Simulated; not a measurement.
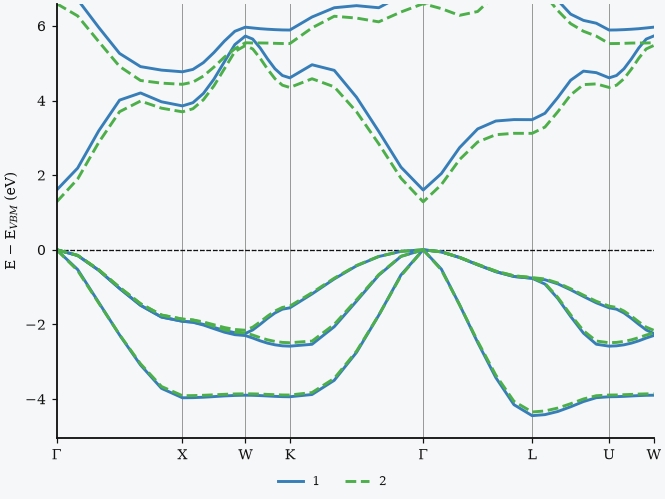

Band structures of zincblende CdS, space group F-43m (No. 216), 2 atoms in the primitive cell (cubic a = 5.833 Å), by two methods on the same cell. Each is counted from its own valence-band top.

> Which curve is which? The methods: revPBE, r2SCAN.

1 is r2SCAN; 2 is revPBE. r2SCAN gives a gap of 1.60 eV along the path and revPBE gives a gap of 1.28 eV along the path.

Settings. r2SCAN: all-electron LAPW, no spin polarisation, no spin-orbit coupling, 8×8×8 k mesh, Fermi-Dirac smearing of 0.05 eV. revPBE: all-electron LAPW, no spin polarisation, no spin-orbit coupling, 8×8×8 k mesh, Fermi-Dirac smearing of 0.05 eV.

The cell is at 1 GPa in r2SCAN and 5 GPa in revPBE. LDA, GGA and most meta-GGA functionals understate gaps. The usual form of CdS is wurtzite, though both occur.

Wall-clock times with 2 atoms in the input: r2SCAN band structure, 16 s on one thread of Arm Neoverse V2; revPBE band structure, 21 s on one thread of Intel Xeon Platinum 8375C (Ice Lake). This isn't a like-for-like benchmark. The hosts were shared, and the program was a development build.
